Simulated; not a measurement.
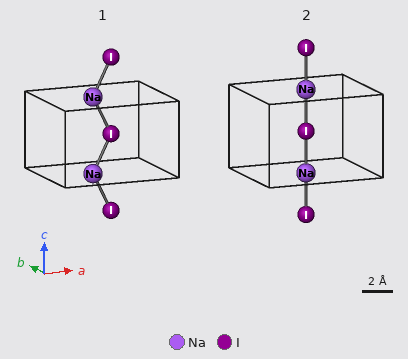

Two geometries of a wire of composition NaI, drawn at one scale. One is the start of a relaxation, the other its converged end. The picture is a ball-and-stick view of the cell of the calculation, with the vacuum cut short, seen slightly off an axis.

Computed with an electronic-structure code, DFT PBE, scalar-relativistic, plane waves, PAW. (plane-wave cutoff 420 eV; k-point mesh 1 × 1 × 12; occupations gaussian; smearing width 0.05 eV; collinear spin; cell relaxed at fixed a, b, alpha, beta, gamma; force threshold 0.01 eV/Å; at most 45 steps)

Which one is relaxed?

Structure 2 is the relaxed one. Case: zigzag chain of atoms. Over 10 accepted moves (11 points after the start) the energy falls by 70.5 meV per cell of the calculation. Largest force component: 0.25 eV/Å at the start, under 0.0001 eV/Å at the end. At 1 point the geometry stayed and the basis and grid were re-selected for the new cell (energy shift of 0.5 meV per cell of the calculation at most each time). The largest moves relative to the structure's centre, 0.66 Å, are those of Na and I atoms. By element the largest moves are Na 0.66 Å, I 0.66 Å. Along the periodic axis the drawn cell goes c 5.288 → 5.752 Å (+8.8 %). Among the contacts that change: I–Na 2.956 → 2.876 Å. Among the angles between lasting bonds that change: I–Na–I 126.9° → 179.7°, Na–I–Na 126.9° → 179.7°. The program noted that the starting moments weren't kept.

The PBE cell relaxation behind this (2 atoms in its input) needed 1.9 min of wall time on 2 threads of Arm Neoverse V1, with a peak memory of 0.68 GiB. Command: `dft run input.yaml --threads 2 --pin off --max-ram 5120MiB --backend cpu --events-out ev --progress --plain --runs-dir out`. The host was shared, so the time is rough. The program was a development build.
